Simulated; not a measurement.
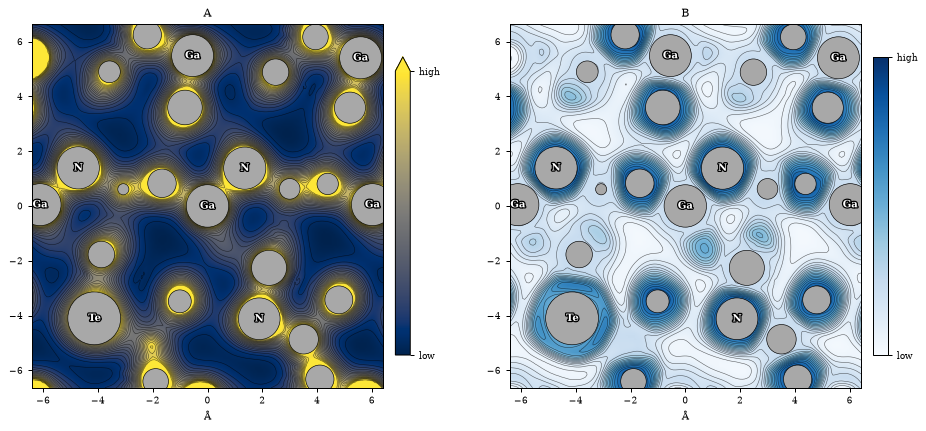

Ga₂₄TeN₂₃ (cell with a defect): 2 fields on the (111) plane of the calculation cell, with unlabelled colour scales. Grey discs cover the atomic cores.

Computed pressure about 17 GPa in this cell; the program warned that a starting moment wasn't kept; spin-polarised, but the moments vanished.

These are results of DFT, PBE, plane-wave PAW, default files, scalar-relativistic, not measurements.

### The panels show electron localisation function and valence pseudo-density in some order. Assign them.

Panel A: valence pseudo-density. Panel B: electron localisation function. From the grid: Ga–N (1.94 Å): ρ at the midpoint is about 0.76 e/Å³; the ELF peaks at about 0.85 in the valence shell of N, 0.7 Å from its nucleus, and is about 0.45 at the midpoint.

Run time: the run behind this (48 atoms in its input) needed 24 min of wall time on 4 threads of Arm Neoverse V2, with a peak memory of 5.6 GiB. The host was shared, and the program was a development build.
